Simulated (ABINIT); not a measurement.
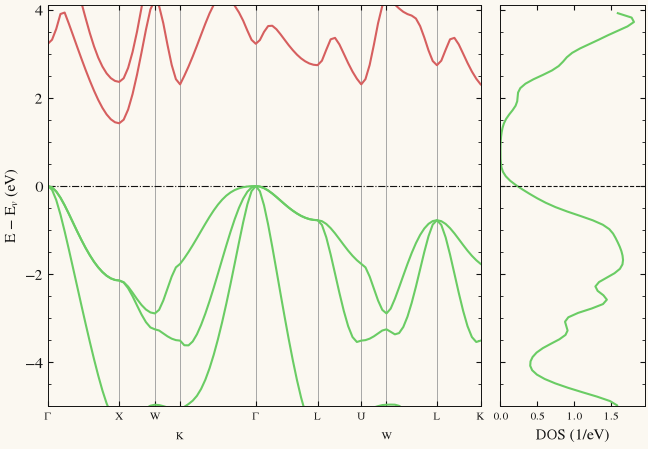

Band structure and density of states. Energies are counted from the top of the valence band. The path runs straight from each named point to the next. The DOS curve is built from the levels of the k mesh with Gaussians 0.55 eV wide, which also blur the band edges; ripples of that width can come from the mesh.

What lattice type does the k path imply?

A face-centred cubic lattice: the path Γ–X–W–K–Γ–L–U–W–L–K runs through the special points of its Brillouin zone.

System: zincblende AlP, space group F-43m, 2 atoms in the primitive cell.

```cif
data_structure
_symmetry_space_group_name_H-M 'F-43m'
_symmetry_Int_Tables_number 216
_cell_length_a 5.4510
_cell_length_b 5.4510
_cell_length_c 5.4510
_cell_angle_alpha 90.000
_cell_angle_beta 90.000
_cell_angle_gamma 90.000
_cell_volume 161.97
loop_
_atom_site_label
_atom_site_type_symbol
_atom_site_symmetry_multiplicity
_atom_site_Wyckoff_symbol
_atom_site_fract_x
_atom_site_fract_y
_atom_site_fract_z
_atom_site_occupancy
P1 P 4 c 0.25000 0.25000 0.25000 1
Al1 Al 4 a 0.00000 0.00000 0.00000 1
```

Level of theory: PBEsol, JTH PAW PBE v2.0, no spin polarisation, no spin-orbit coupling, 8×8×8 k mesh, 544 eV cutoff, Fermi-Dirac smearing of 0.05 eV; code ABINIT.

What does the band structure say about the gap?

The material is gapped. The gap along this path is 1.42 eV and indirect, from the valence-band top at Γ to the conduction-band bottom at X; the smallest direct gap is 3.23 eV, at Γ.

How many bands meet at the valence-band top?

Three bands meet at the valence-band top at Γ: it is triply degenerate (spin aside).

What are the direct gaps at K, Γ and X?

The direct gaps are 4.07 eV at K, 3.23 eV at Γ and 3.57 eV at X.

The PAW data sets were made with another functional. LDA, GGA and most meta-GGA functionals understate gaps.

Timing: the PBEsol band structure behind this (2 atoms in its input) took 32 s of wall time on one thread of Arm Neoverse V1. Command: `abinit run.abi > log 2>&1`. The host was shared with other jobs, which can slow a run.
